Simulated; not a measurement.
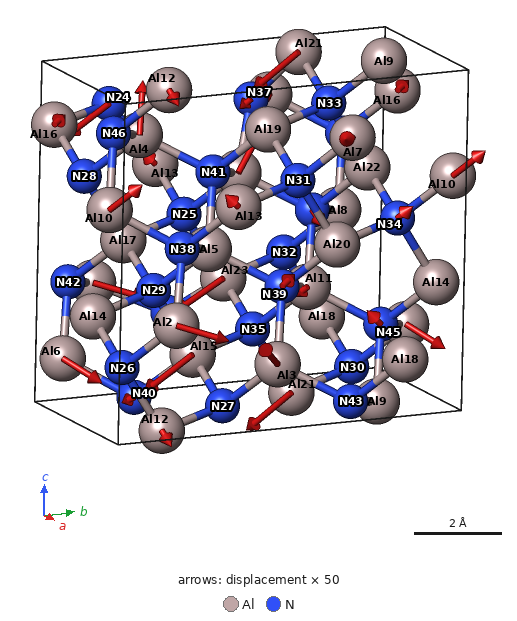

This is a relaxation of a defect cell of composition Al$_{23}$N$_{24}$ (cell charge −1). The starting structure is drawn; red arrows show the displacements, magnified 50 times.

Style: ball-and-stick. Shown: the cell of the calculation, slightly off an axis.

Case: Al vacancy (site b), charge -1, atoms relaxed at the host's cell.

Theory: DFT PBE, scalar-relativistic, plane waves, PAW. Set-up: plane-wave cutoff 420 eV; k-point mesh 2 × 2 × 2; occupations gaussian; smearing width 0.01 eV; mesh shifted by (0.5, 0.5, 0.5); collinear spin; atoms relaxed in a fixed cell; force threshold 0.025 eV/Å; at most 45 steps.

**Describe the change and its energy.**

The largest moves, 0.033 Å, are those of Al atoms. By element the largest moves are Al 0.033 Å, N 0.030 Å. The cell stays as it was. Some distances before and after: Al–N 1.867 → 1.841 Å, Al–N 1.881 → 1.855 Å, Al–N 1.890 → 1.902 Å, Al–N 1.921 → 1.933 Å. Over 3 geometry steps the energy falls by 0.110 eV per cell of the calculation. The largest force component goes from 0.73 to 0.016 eV/Å.

Limits of the set-up: the k-point mesh may be coarse for a cell with partly filled bands; the periodic images lie only 8.0 Å apart, so the values are limited by the cell's size; the cell is charged, on a uniform background, and energies carry no finite-size correction.

Run time: a run of the PBE relaxation behind this (47 atoms in its input) took 62 s of wall time on 4 threads of Arm Neoverse V2, with a peak memory of 1.6 GiB. Launch command: `dft run input.yaml --threads 4 --pin off --max-ram 6144MiB --backend cpu --events-out ev --progress --plain --runs-dir out`. The machine was shared, so the time is rough. The program was a development build.
